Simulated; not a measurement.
Single-point calculation of Si6CO13

Si6CO13 (slab, 20 atoms in the cell), computed with DFT PBE+D3(BJ), scalar-relativistic, plane waves, PAW, no spin polarisation.

The structure derives from an entry of the Crystallography Open Database. It belongs to a series of runs on one base structure; here: the whole at its places in the relaxed adsorbed structure. Figures and captions count atoms from 1; the log counts them from 0 in places.

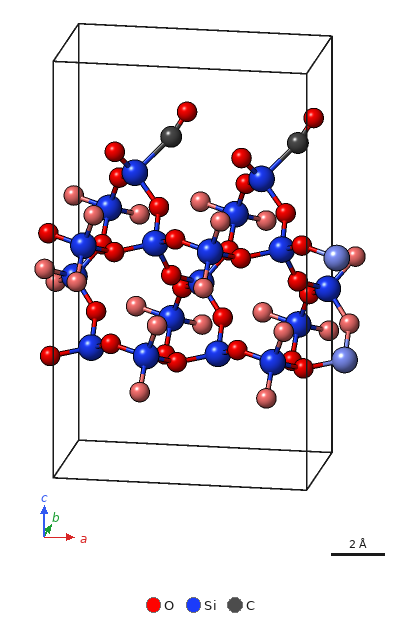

**Figure 1.** The structure as given in the input (ball-and-stick view of the 2 × 1 repeat of the cell, with the vacuum cut short, seen slightly off an axis; neighbours outside the cell are drawn fainter).

Input:
```yaml
crystal:
  lattice:
    - [4.9152816296, 0.0, 0.0]
    - [0.0, 5.4220874143, 0.0]
    - [0.0, 0.0, 25.926851909]
  atoms:
    - { symbol: O, position: [0.7268435887, 0.779771652, 0.3085604078] }
    - { symbol: O, position: [0.931090104, 0.220228348, 0.3309163331] }
    - { symbol: Si, position: [0.2330595199, 0.3333333333, 0.3401057702] }
    - { symbol: Si, position: [0.7330595199, 0.0, 0.3512311528] }
    - { symbol: O, position: [0.431090104, 0.1131049854, 0.3604205899] }
    - { symbol: O, position: [0.2268435887, 0.5535616813, 0.3827765151] }
    - { symbol: O, position: [0.8420663073, 0.8868950146, 0.4054042375] }
    - { symbol: Si, position: [0.0338809602, 0.6666666667, 0.4277601627] }
    - { symbol: O, position: [0.8420663073, 0.4464383187, 0.4501160878] }
    - { symbol: O, position: [0.2299428623, 0.7755769284, 0.4726930185] }
    - { symbol: O, position: [0.4380420106, 0.2139752833, 0.495056648] }
    - { symbol: Si, position: [0.7380444757, 0.3307208764, 0.5044321903] }
    - { symbol: Si, position: [0.2389900948, -0.0045453393, 0.5155067531] }
    - { symbol: O, position: [0.9392626423, 0.1133720334, 0.524931453] }
    - { symbol: O, position: [0.7241657263, 0.5515206507, 0.5470466418] }
    - { symbol: O, position: [0.3443200483, 0.878973087, 0.5696769411] }
    - { symbol: Si, position: [0.5154766336, 0.6443724114, 0.5922453114] }
    - { symbol: O, position: [0.3918137327, 0.4703139982, 0.6330621401] }
    - { symbol: C, position: [0.7682747591, -0.1878816548, 0.639916179] }
    - { symbol: O, position: [0.8801503043, -0.1216195552, 0.6753580671] }
basis:
  ecutwfc: 420
kpoints:
  mp_grid: { grid: [3, 3, 1] }
hamiltonian:
  xc: pbe
  dispersion: d3bj
scf:
  occupations: { method: gaussian, width: 0.05 }
output:
  forces: true
  eigenvalues: true
  write_density: true
  volumetric_format: npy
efield:
  axis: 3
  dipole_correction: true
  ramp_width: 0.04
```

Launch command:
```bash
dft run input.yaml --threads 2 --pin off --max-ram 6144MiB --backend cpu --events-out ev --progress --plain --runs-dir out
```

What the program printed:
```
Engine: dft, aarch64-unknown-linux-gnu
Pseudopotentials: kind: paw
Pseudopotential: O, paw, valence charge 6, recommended cutoff 420 eV (normal), O.paw
Pseudopotential: Si, paw, valence charge 4, recommended cutoff 420 eV (normal), Si.paw
Pseudopotential: C, paw, valence charge 4, recommended cutoff 420 eV (normal), C.paw
Functional definition: PBE
  parameter kappa = 0.804
  parameter beta = 0.06672455060314922
  exchange = pbe_x(kappa = kappa, mu = beta*pi^2/3)
  correlation = pbe_c(beta = beta)
Crystal: 20 atoms, lattice volume = 690.979 Å³
Basis set: ecut = 420 eV, 13465 PW (Γ), exchange–correlation on 72×80×360 points (8 copies of the dense FFT grid, shifted against one another)
Bands: 73, of which v1, the nominal top of the filled ones, is band 53 counted from 1 (52 counted from 0)
Symmetry: 1 space group operations
Space group: P1 (ITA 1), of the structure as read, at distance tolerance 8.8e-5 Å
k-points: 5 of 9 (time reversal used)
Non-local potential: O, projectors of the file, l = 0: 2, l = 1: 2, l = 2: 1
Non-local potential: Si, projectors of the file, l = 0: 2, l = 1: 2, l = 2: 2
Non-local potential: C, projectors of the file, l = 0: 2, l = 1: 2, l = 2: 1
PAW form: soft (Blöchl's): semilocal exchange-correlation on the pseudo side does not see the compensation charge
PAW one-centre angular grid: O, 110 points (default); XC on 64 Gauss nodes
PAW one-centre angular grid: Si, 110 points (default); XC on 64 Gauss nodes
PAW one-centre angular grid: C, 110 points (default); XC on 64 Gauss nodes
Initial density: superposition of atomic densities (neutral atoms: chi_scale 0, normalization atom), corrected by the library's trained network
Initial wavefunctions: pseudopotential atomic-orbital guess
Functional: x = pbe(κ = 0.804, μ = 0.2195149727645171), c = pbe(β = 0.06672455060314922)
SCF iter   1: F=—  HF=-11455.578923 eV  |F-HF|=—  |Δ(HF+E_count)|=         —  Δρ=5.03e-3  dr2=1.46e-1  ethr=1.77e-3  p=0.093 e·Å  D=2.43e-2 V/Å  ΔV_dip=-0.63 eV  dr2_dipole=1.01e-3  V_vac-E_F(+/−)=6.14/6.77 eV  ⟨swp⟩=7.2  Hψ=1869  notcnv=0  defer=55
efield: sawtooth ramp at fractional position 0.9720 (placed from the atoms, in the widest stretch of the axis that holds none; the zero of the levels goes with the place), width 0.0400; the density the first Hamiltonian is built on has a dipole p = 0.093 e·Å; the dipole correction subtracts the counter field D = 2.43e-2 V/Å, which shifts the + side's vacuum level by -0.63 eV against the − side's; the planar-averaged density in the ramp window peaks in size at 8.1e-6 e/Å³
preconditioner: auto → Resta (q_TF=auto, 1.996 Å⁻¹)  ε∞=2.0  [insulator: Δε(μ)=0.478 eV  Ē_g=14.720 eV  σ=0.050 eV  W_gap=1.00  n_scr=104 (ndim 8)  ℏωp=14.4 eV  f_vac=0.593  D(μ)=0.00/eV (n_scr^D=0)  ε∞_Penn≈2.0  vacuum switching on, ρ_ref=1.6e-2 e/Å³]
SCF iter   2: F=—  HF=-11455.571665 eV  |F-HF|=—  |Δ(HF+E_count)|=   7.26e-3  Δρ=4.97e-3  dr2=1.55e-1  ethr=1.37e-4  p=0.075 e·Å  D=1.97e-2 V/Å  ΔV_dip=-0.51 eV  dr2_dipole=1.73e-3  V_vac-E_F(+/−)=6.16/6.67 eV  ⟨swp⟩=3.0  Hψ=716  notcnv=0  defer=79
SCF iter   3: F=—  HF=-11455.581891 eV  |F-HF|=—  |Δ(HF+E_count)|=   1.02e-2  Δρ=5.15e-3  dr2=2.85e-1  ethr=1.37e-4  p=0.053 e·Å  D=1.39e-2 V/Å  ΔV_dip=-0.36 eV  dr2_dipole=4.39e-4  V_vac-E_F(+/−)=6.39/6.75 eV  ⟨swp⟩=2.0  Hψ=572  notcnv=0  defer=79
SCF iter   4: F=—  HF=-11455.559486 eV  |F-HF|=—  |Δ(HF+E_count)|=   2.24e-2  Δρ=1.91e-3  dr2=3.97e-2  ethr=1.37e-4  p=0.053 e·Å  D=1.40e-2 V/Å  ΔV_dip=-0.36 eV  dr2_dipole=4.19e-5  V_vac-E_F(+/−)=6.33/6.69 eV  ⟨swp⟩=2.2  Hψ=460  notcnv=0  defer=75
SCF iter   5: F=—  HF=-11455.556967 eV  |F-HF|=—  |Δ(HF+E_count)|=   2.52e-3  Δρ=2.54e-4  dr2=3.11e-4  ethr=3.74e-5  p=0.050 e·Å  D=1.31e-2 V/Å  ΔV_dip=-0.34 eV  dr2_dipole=9.90e-10  V_vac-E_F(+/−)=6.32/6.66 eV  ⟨swp⟩=2.0  Hψ=303  notcnv=0  defer=75
SCF iter   6: F=—  HF=-11455.557166 eV  |F-HF|=—  |Δ(HF+E_count)|=   1.99e-4  Δρ=1.42e-4  dr2=1.11e-4  ethr=2.93e-7  p=0.050 e·Å  D=1.30e-2 V/Å  ΔV_dip=-0.34 eV  dr2_dipole=2.40e-8  V_vac-E_F(+/−)=6.32/6.65 eV  ⟨swp⟩=2.4  Hψ=496  notcnv=0  defer=75
SCF iter   7: F=—  HF=-11455.557230 eV  |F-HF|=—  |Δ(HF+E_count)|=   6.36e-5  Δρ=7.83e-5  dr2=6.32e-5  ethr=1.05e-7  p=0.049 e·Å  D=1.29e-2 V/Å  ΔV_dip=-0.33 eV  dr2_dipole=7.18e-8  V_vac-E_F(+/−)=6.32/6.65 eV  ⟨swp⟩=2.4  Hψ=469  notcnv=0  defer=75
SCF iter   8: F=—  HF=-11455.557188 eV  |F-HF|=—  |Δ(HF+E_count)|=   4.13e-5  Δρ=1.93e-5  dr2=3.27e-6  ethr=5.96e-8  p=0.049 e·Å  D=1.29e-2 V/Å  ΔV_dip=-0.33 eV  dr2_dipole=8.09e-9  V_vac-E_F(+/−)=6.32/6.65 eV  ⟨swp⟩=1.8  Hψ=312  notcnv=0  defer=75
SCF iter   9: F=—  HF=-11455.557189 eV  |F-HF|=—  |Δ(HF+E_count)|=   3.26e-7  Δρ=1.02e-5  dr2=1.10e-6  ethr=3.09e-9  p=0.049 e·Å  D=1.29e-2 V/Å  ΔV_dip=-0.33 eV  dr2_dipole=3.40e-9  V_vac-E_F(+/−)=6.32/6.65 eV  ⟨swp⟩=2.0  Hψ=419  notcnv=0  defer=75
SCF iter  10: F=—  HF=-11455.557189 eV  |F-HF|=—  |Δ(HF+E_count)|=   2.20e-7  Δρ=3.84e-6  dr2=1.22e-7  ethr=1.04e-9  p=0.049 e·Å  D=1.29e-2 V/Å  ΔV_dip=-0.33 eV  dr2_dipole=1.24e-9  V_vac-E_F(+/−)=6.32/6.65 eV  ⟨swp⟩=2.0  Hψ=345  notcnv=0  defer=75
SCF iter  11: F=-11455.557189 eV  HF=-11455.557189 eV  |F-HF|=2.01e-9  |Δ(HF+E_count)|=   3.48e-9  Δρ=1.07e-6  dr2=7.91e-9  ethr=9.43e-11  p=0.049 e·Å  D=1.29e-2 V/Å  ΔV_dip=-0.33 eV  dr2_dipole=2.49e-12  V_vac-E_F(+/−)=6.32/6.65 eV  ⟨swp⟩=21.2  Hψ=2402  notcnv=0
SCF 1 converged in 11 iterations: F = -11455.557189 eV  dr2 = 7.91e-9
  greatest PAW one-centre occupation: 0.896 electrons in one spin orbital (limit 2), on the O atom at site 19 (counted from 0), in its partial waves of l = 0
```

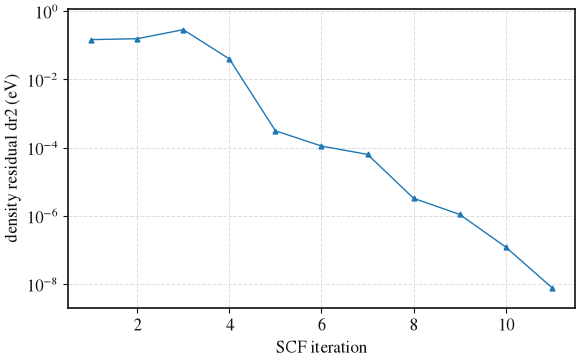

**Figure 2.** Convergence of the self-consistent field: density residual dr2 against the SCF iteration. The residual falls almost steadily, with no more than small rises.

```
SCF converged after 11 iterations
Free energy (F): -11455.557189 eV
Harris-Foulkes:  -11455.557189 eV  (|F-HF|=2.01e-9)
Internal energy: -11455.557188 eV  (E = F + TS)
E sigma→0 (E₀):  -11455.557189 eV
Entropy (-TS):   -0.000000 eV (-0.000 meV/atom)
Fermi energy:    -2.501517 eV
Dipole field:    D = 0.012859 V/Å  (p = 0.049104 e·Å, saw-weighted, corrected)
Work function:   Φ+ = 6.3172 eV   Φ− = 6.6506 eV
Levels:          The Fermi level and band energies are counted from a zero that moves with the ramp; work functions are not
--- Per-component energies (eV) ---
  E_band       = -1184.069379
  E_kinetic    = 2650.115730
  E_local      = -70200.807961  (includes V_loc(G=0)·N_el)
  E_nonlocal   = 798.025604
  E_hartree    = 33813.647174
  E_xc         = -1337.900400
  E_vxc        = -1563.018517  (∫ρ·V_xc dr)
  E_paw        = -5239.795350  (= ΣΔE_a)
  E_vpaw       = -496.291057  (= ΣTr[D̂ρ^β])
  E_aug_tail   = 0.033023  (compensation charges beyond the density's cutoff)
  E_efield     = 0.000316  (sawtooth field / dipole correction)
  E_vefield    = 0.576337  (∫n·V_field dr)
  E_ewald      = 28063.278585
  E_disp       = -2.153908  (pairwise vdW)
  E_smearing   = -0.000000  (= −TS)
  E_closure    = 0.000000  (closes the sum)
  Σ components = -11455.557189   (vs F -11455.557189, Δ=0.00e0)
--- Forces (eV/Å), atoms counted from 1 ---
  atom   1  O     -0.24699100     0.45658122     0.55164701
  atom   2  O      1.48495715     1.55169497    -0.48935477
  atom   3  Si    -1.00568623    -0.17876983     2.33582724
  atom   4  Si     0.45535302    -3.65932867    -2.21561377
  atom   5  O     -0.95077720     1.54185971    -0.42124798
  atom   6  O      0.54774278    -0.48121134    -0.90409258
  atom   7  O      0.35124591     0.22980591     1.15844596
  atom   8  Si    -0.74662815     0.60646571    -0.01370337
  atom   9  O      0.11121879    -0.06270646     0.00819540
  atom  10  O      0.00755350    -0.00800292    -0.00763117
  atom  11  O     -0.00316929     0.00210705    -0.00567706
  atom  12  Si    -0.00105789    -0.00463168    -0.00406389
  atom  13  Si    -0.00088928     0.00059487     0.01121829
  atom  14  O     -0.00272271    -0.00148645    -0.00464227
  atom  15  O      0.00392380     0.00430967     0.00682483
  atom  16  O      0.00433643     0.00329578     0.00690310
  atom  17  Si     0.00272447    -0.00198526    -0.01653658
  atom  18  O     -0.00749751     0.00246275     0.00391176
  atom  19  C     -0.01192858    -0.00603753    -0.01143435
  atom  20  O      0.00825975     0.00496095     0.01111250
  max |Σ_I F_I| component: 8.83e-5 eV/Å
--- Band table (eV; the first three rows and the last of 5) ---
  k-point 0: bands = ["-26.9665", "-23.9338", "-23.6563", "-22.8997", "-22.5190", "-22.4274", "-22.2901", "-22.2212", "-21.9460", "-21.9052", "-21.8554", "-19.3271", "-18.5011", "-12.9619", "-12.8801", "-12.6963", "-12.3513", "-11.2938", "-10.2492", "-10.1404", "-10.0428", "-10.0151", "-9.8777", "-9.5654", "-9.5195", "-9.3493", "-9.1833", "-7.9952", "-7.7193", "-7.5937", "-7.5169", "-7.4707", "-7.2120", "-7.1032", "-6.7030", "-6.5796", "-6.4861", "-6.3174", "-6.2149", "-6.0059", "-5.9243", "-5.8430", "-5.7259", "-5.5183", "-5.4877", "-5.0747", "-4.9471", "-4.8445", "-4.2438", "-3.6932", "-3.4313", "-2.9026", "-2.6973", "-2.3436", "-0.3092", "-0.0061", "1.6645", "2.8910", "3.2955", "3.5248", "3.8559", "4.0711", "4.2251", "4.4669", "4.5227", "4.7288", "4.9664", "5.0869", "5.3401", "5.4484", "5.4858", "5.9399", "6.1332"]
  k-point 1: bands = ["-26.9664", "-23.7591", "-23.5931", "-23.2309", "-22.8046", "-22.3186", "-22.2168", "-22.0290", "-21.9425", "-21.9043", "-21.8419", "-19.3334", "-18.5128", "-13.5582", "-13.0109", "-12.3100", "-11.6146", "-11.1396", "-10.6452", "-10.3459", "-10.1239", "-10.0456", "-9.7428", "-9.5617", "-9.4931", "-9.4084", "-9.1141", "-8.1337", "-7.8066", "-7.5833", "-7.3839", "-7.2571", "-7.1407", "-6.9825", "-6.8130", "-6.6324", "-6.5192", "-6.3632", "-6.2116", "-6.1459", "-5.9296", "-5.8455", "-5.6660", "-5.5642", "-5.4121", "-5.1075", "-4.9466", "-4.8133", "-4.3657", "-3.6511", "-3.4592", "-2.8795", "-2.6762", "-2.2485", "-0.2838", "-0.0201", "2.4119", "3.0915", "3.5005", "3.7801", "3.9303", "4.0868", "4.4359", "4.5679", "4.6102", "4.8307", "4.9844", "5.1291", "5.3184", "5.5343", "5.6052", "5.7177", "5.8599"]
  k-point 2: bands = ["-26.9657", "-23.7155", "-23.4200", "-23.0854", "-22.8094", "-22.5189", "-22.3453", "-22.1653", "-21.9844", "-21.9199", "-21.8183", "-19.3275", "-18.4849", "-13.0413", "-12.8601", "-12.2895", "-11.9707", "-11.4148", "-10.7182", "-10.3248", "-10.0420", "-9.9502", "-9.8885", "-9.5115", "-9.3950", "-9.3528", "-9.0916", "-7.8939", "-7.8037", "-7.5912", "-7.5131", "-7.2281", "-7.1915", "-7.0223", "-6.8547", "-6.7585", "-6.6175", "-6.5132", "-6.3237", "-6.1803", "-6.0572", "-5.8827", "-5.7652", "-5.4261", "-5.2819", "-5.0627", "-4.9197", "-4.8148", "-4.2408", "-3.6606", "-3.4527", "-3.0561", "-2.6814", "-2.1723", "-0.2471", "0.0503", "2.5248", "3.2153", "3.5083", "3.7805", "4.1569", "4.4185", "4.4517", "4.6245", "4.6606", "4.8422", "5.0760", "5.2873", "5.4936", "5.5872", "5.8081", "5.9440", "6.0539"]
  k-point 4: bands = ["-26.9656", "-23.5975", "-23.3703", "-23.1191", "-23.0125", "-22.5481", "-22.2693", "-22.1683", "-21.9783", "-21.9149", "-21.8187", "-19.3317", "-18.4970", "-13.1664", "-12.8644", "-12.0867", "-11.7437", "-11.2194", "-11.0189", "-10.6950", "-10.0164", "-9.8246", "-9.7016", "-9.5803", "-9.5024", "-9.3671", "-9.1322", "-8.0529", "-7.8672", "-7.6027", "-7.5108", "-7.2524", "-7.0900", "-6.8815", "-6.7973", "-6.7488", "-6.5230", "-6.3358", "-6.2250", "-6.0992", "-5.9772", "-5.8143", "-5.6763", "-5.5657", "-5.4606", "-5.1882", "-5.0681", "-4.8134", "-4.2892", "-3.6310", "-3.4692", "-2.9659", "-2.6733", "-2.2568", "-0.2208", "0.0332", "3.1034", "3.4808", "3.7547", "3.8150", "4.1653", "4.5769", "4.6988", "4.8558", "4.9484", "5.1063", "5.1825", "5.3986", "5.5431", "5.5793", "5.7432", "5.8920", "6.0400"]
```

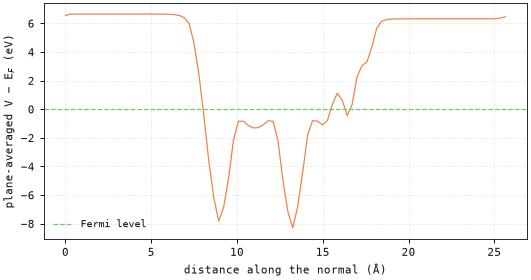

**Figure 3.** Plane average of the electrostatic potential energy of an electron across the cell, from the Fermi level. The vacuum level lies 6.32 eV above the Fermi level on the upper side and 6.65 eV on the lower.

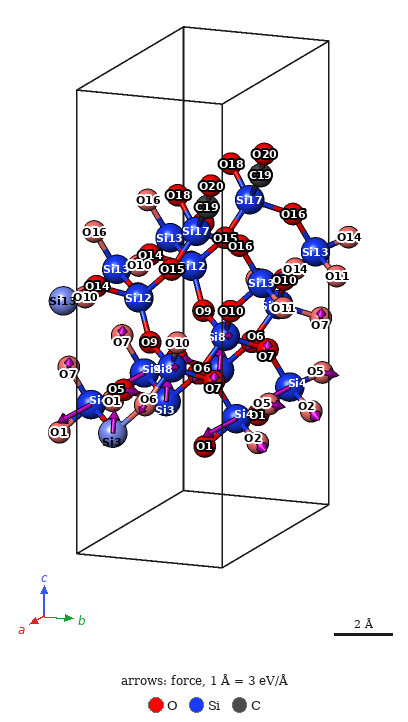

**Figure 4.** Forces on the atoms as pink arrows (ball-and-stick view of the 2 × 1 repeat of the cell, with the vacuum cut short, seen slightly off an axis; neighbours outside the cell are drawn fainter; atoms are numbered from 1 in the order of the input); the smallest are left out. The largest act on Si4 (4.30 eV/Å); Si3 (2.55 eV/Å); O2 (2.20 eV/Å); O5 (1.86 eV/Å). The geometry is not a stationary point of this energy.

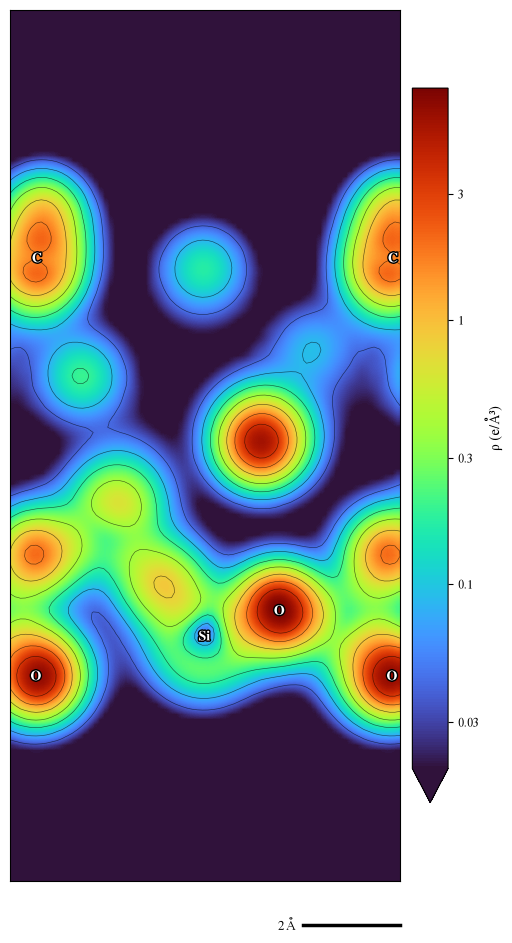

**Figure 5.** Valence electron density on the (110) plane of the calculation cell, a cut from vacuum to vacuum. The section cuts through O, Si and C sites. Si–O (1.63 Å): ρ is about 1.2 e/Å³ halfway. The density dies away to nearly zero in the vacuum. In a PAW calculation such maps are meaningful between the atoms, not at the nuclei.

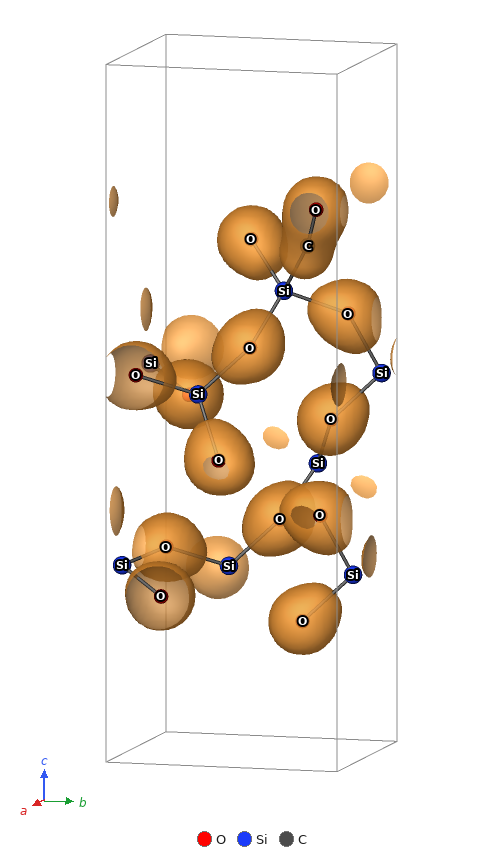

**Figure 6.** Isosurface of the valence charge density (pseudo) at 0.8 e/Å³ (orange), seen slightly off an axis. Sticks mark near contacts. At this value the density breaks into separate islands; it holds about 65 % of the electrons treated as valence. It is pinched off along the Si–C (1.97 Å) contacts. On the grid the lowest density along these lines, outside the cores, is 3.8 e/Å³ (C–O, 1.13 Å), 1.2 e/Å³ (Si–O, 1.54 Å), 0.49 e/Å³ (Si–C, 1.97 Å) and 1 e/Å³ (Si–O, 1.62 Å).

Results in brief:

```csv
quantity,value
outcome,converged
electrons treated,106
free energy,−11455.5572 eV
"work function, top face",6.32 eV
"work function, bottom face",6.65 eV
Fermi energy,−2.502 eV
gap on the k-point mesh,0.33 eV
work function (upper face),6.32 eV
largest force (length of the vector),4.302 eV/Å
hardware,"2 threads of Arm Neoverse V2, 24 GiB of memory available, shared host"
wall time,19 s (CPU time 37 s)
peak memory,0.95 GiB
```
